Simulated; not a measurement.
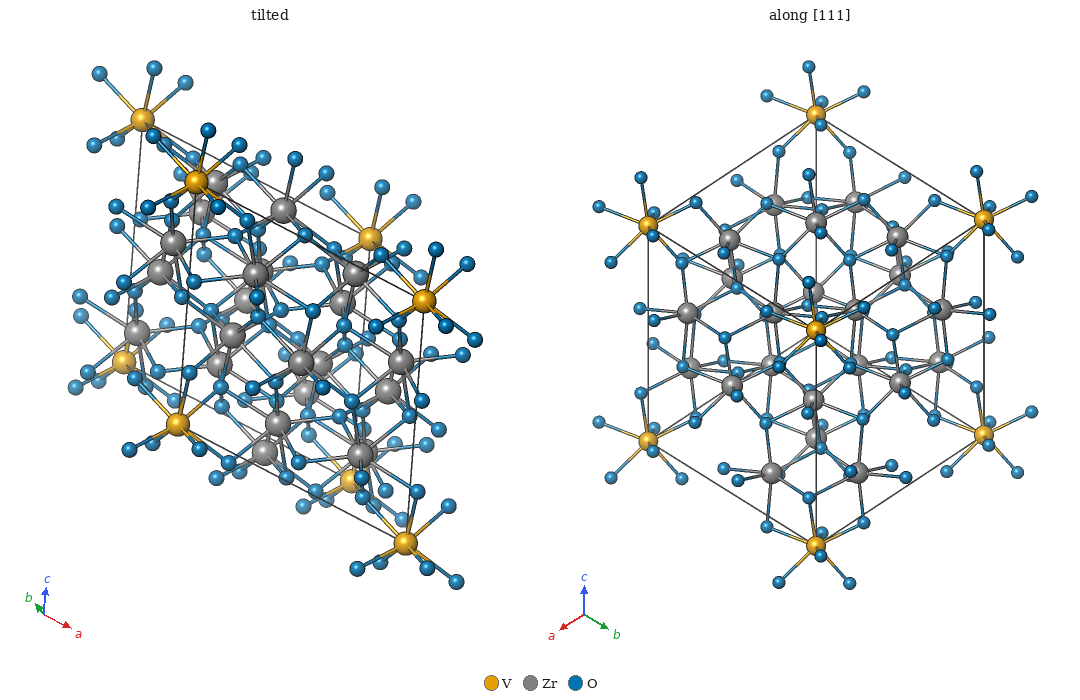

Structure drawing (ball-and-stick), viewed slightly off an axis and along [111]. One cell (the run's own, in a reduced setting) is framed, with atoms on its boundary repeated. A few atoms beyond the faces are included. Cell: a = 8.554 Å, b = 8.554 Å, c = 9.520 Å, α = 108.05°, β = 110.78°, γ = 105.09°.

The material is Zr15VO32. All rotations and mirrors are lost; the group is P1. Content of the cell: 15 Zr, 1 V, 32 O (Z = 1). Around each V lie seven O at about 2.1 to 2.3 Å. The coordination shell of Zr holds seven O at about 2.1 to 2.3 Å. Some metal-metal contacts may not be counted. The bonds build a three-dimensional framework.

The structure comes from a structure as deposited in the Crystallography Open Database, repeated into a supercell with a point defect put in. Earlier steps of the study may have refined or changed the cell and positions. A calculation with the program used it as input.

At this level of theory the cell isn't at rest (force components up to 2.7 eV/Å), so its distances can differ from those at equilibrium, the more so the softer the solid.

Run time: a run of the calculation behind this (48 atoms in its input) needed 3 min on 4 threads of Arm Neoverse V1, with a peak memory of 3.5 GiB. The command was `dft run input.yaml --threads 4 --pin off --max-ram 8192MiB --backend cpu --events-out ev --progress --plain --runs-dir out`. The host was shared, and the program was a development build.
